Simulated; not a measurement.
# CoSi: what the fields show

Input file:

```
crystal:
  lattice:
    - [2.781334, 0.0, 0.0]
    - [0.0, 2.781334, 0.0]
    - [0.0, 0.0, 2.781334]
  atoms:
    - { symbol: Co, position: [-0.010183, -0.011176, -0.000176], spin: 2.0 }
    - { symbol: Si, position: [0.492713, 0.50471, 0.510975] }
hamiltonian:
  xc: pbe
  pseudopotentials: { kind: paw }
magnetization:
  spin_polarized: true
kpoints:
  mp_grid: { grid: [10, 10, 10] }
scf:
  occupations: { method: fermi_dirac, width: 0.05 }
output:
  forces: true
  stress: true
  eigenvalues: true
  write_density: true
  write_potential: true
  elf: true
  volumetric_format: npy
```

Run with:

```sh
dft run input.yaml --threads 2 --pin off --max-ram 5120MiB --backend cpu --events-out ev --progress --plain --runs-dir out
```

Below, planes, directions and counts refer to the cell of the magnetic structure (a = 2.78 Å, b = 2.78 Å, c = 2.78 Å, α = 90.00°, β = 90.00°, γ = 90.00°).

Space group P1; a structure from a database of computed crystals, not necessarily the ambient phase; changed on purpose from its base cell (atoms moved at random by about 0.05 A); spin-polarised.

These are results of Kohn-Sham DFT of a periodic cell, PBE, built-in PAW, not measurements.

Core electrons are frozen (PAW), and the valence fields are smoothed inside the atomic spheres.

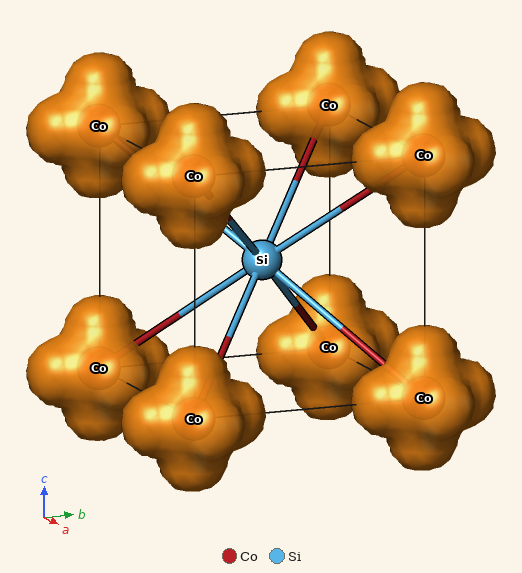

Figure 1. Isosurfaces of the magnetisation density (up minus down) at +0.08 (orange) and −0.08 e/Å³ (purple), seen slightly off an axis. Sticks mark near contacts.

> Describe the spin distribution.

The largest spin moments sit on Co: +0.6 μB in one cell of 2 atoms: parallel main moments, as the calculation's own cell holds one site of this kind. The cell of the calculation (2 atoms) carries 0.5 μB of net spin moment. Only one sign reaches the isovalue.

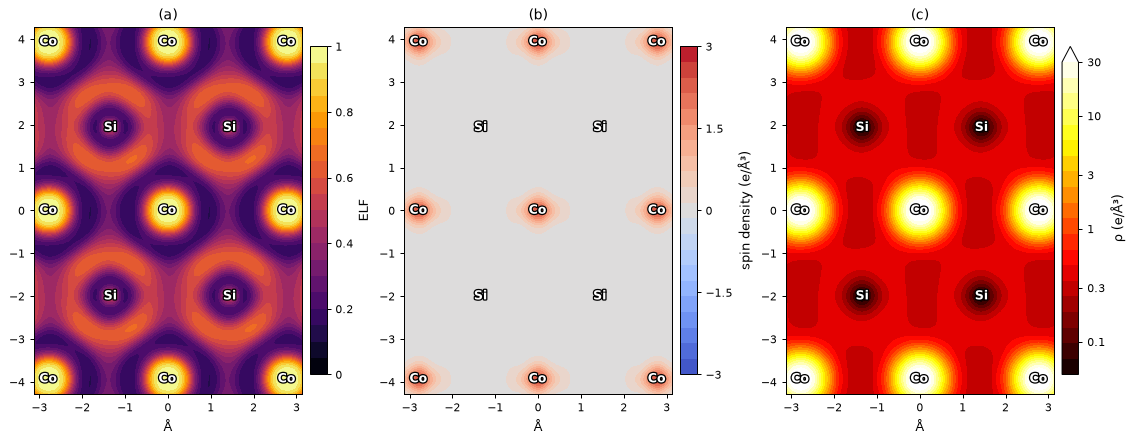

Figure 2. (a) ELF; (b) magnetisation density (up minus down); (c) valence pseudo-density on the (011) plane of the cell of the magnetic structure.

> What does the map show?

- The plane passes through Co and Si nuclei.
- Co–Si (2.36 Å): the density is about 0.44 e/Å³ at the midpoint; the ELF peaks at about 0.65 in the valence shell of Si, 0.9 Å from its nucleus, and is about 0.45 at the midpoint.
- Co–Si (2.41 Å): ρ at the midpoint is about 0.41 e/Å³; the ELF peaks at about 0.65 in the valence shell of Si, 0.9 Å from its nucleus, and is about 0.45 at the midpoint.
- Co–Si (2.46 Å): ρ is about 0.38 e/Å³ halfway; the ELF peaks at about 0.65 in the valence shell of Si, 0.9 Å from its nucleus, and is about 0.45 at the midpoint.
- Between the atoms the lowest density in this plane is 0.27 e/Å³.
- The features right at Co lie inside the PAW spheres, where the map follows smoothed inner orbitals and isn't to be read closely.

> Does the calculation make it a metal, or give it a gap?

It is gapless in this calculation (a metal or semimetal).

Time and hardware: the PBE single point behind this (2 atoms in its input) took 15 s of wall time on 2 threads of Intel Xeon 6975P-C (Granite Rapids), with a peak memory of 0.7 GiB. The host was shared, and the program was a development build.
